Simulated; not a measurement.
System: a (001) slab cut from Cu (P6_3/mmc), unrelaxed, 7 atoms in the cell.

```xyz
7
Lattice="2.5680 0.0000 0.0000 -1.2840 2.2240 0.0000 0.0000 0.0000 27.5806" Properties=species:S:1:pos:R:3 pbc="T T T"
Cu    1.2840    0.7413    7.5000
Cu    0.0000    1.4826    9.5968
Cu    1.2840    0.7413   11.6935
Cu    0.0000    1.4826   13.7903
Cu    1.2840    0.7413   15.8871
Cu    0.0000    1.4826   17.9838
Cu    1.2840    0.7413   20.0806
```

Level of theory: DFT PBE, scalar-relativistic, plane waves, PAW, no spin polarisation, 15×15×1 k mesh.

What does the potential across the slab give for the work function?

The work function is 4.78 eV, the same on both faces. The two vacuum levels agree, so the slab has no net dipole along its normal. The outermost atoms are 12.6 Å apart, which leaves 15.0 Å of vacuum in a cell 27.6 Å high.

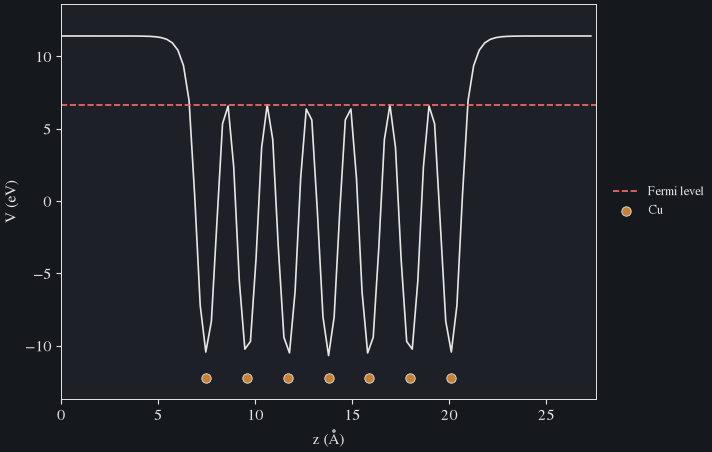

Plane-averaged electrostatic potential energy of an electron across the slab; circles at the bottom mark the heights of the atoms.

Time and hardware: the PBE single point behind this (7 atoms in its input) took 43 s of wall time on one thread of virtual AMD Turin (Zen 5), with a peak memory of 0.56 GiB. The host was shared with other jobs. The program was a development build.
